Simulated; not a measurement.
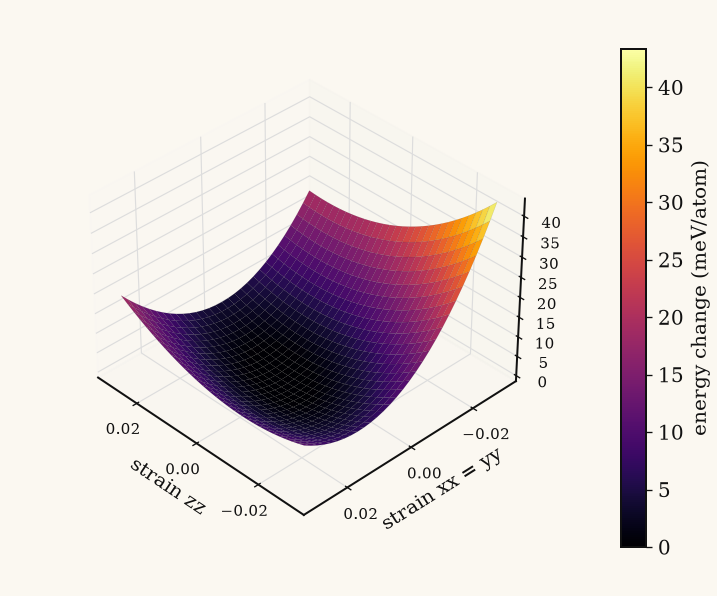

The plot gives the computed map of the energy change over strain zz and strain xx = yy.

Method: biaxial strain in the xy plane and strain along z of a crystal, fractional coordinates fixed, by plane-wave density functional theory with PAW datasets, free energies less that of the undisturbed cell, pressure positive in compression. Level: PBE, no spin polarisation.

Question: For which of these solids was it computed?
A. Na, Im-3m (No. 229), 38.0 Å³/atom
B. LiCl, Fm-3m (No. 225), 16.9 Å³/atom
C. MgTe, P6_3/mmc (No. 194), 26.4 Å³/atom

Answer: C, MgTe: energy change from 0.00 meV/atom to 43.35 meV/atom. The others give: Na, energy change from −0.62 meV/atom to 10.62 meV/atom; LiCl, energy change from −0.02 meV/atom to 19.45 meV/atom.

For LiCl, limits of the calculation: reference crystal is not relaxed.

For MgTe, limits of the calculation: odd k mesh can miss points on the zone edge; reference crystal is not relaxed.

For Na, limits of the calculation: reference crystal is not relaxed.

Timing: 75 of the runs behind this (PBE single point) took 0.85 to 3.9 s of wall time each (median 2.1 s), on one thread of Arm Neoverse V2 or virtual AMD Turin (Zen 5), where recorded. Some hosts were shared, so the times are rough. The program was a development build.
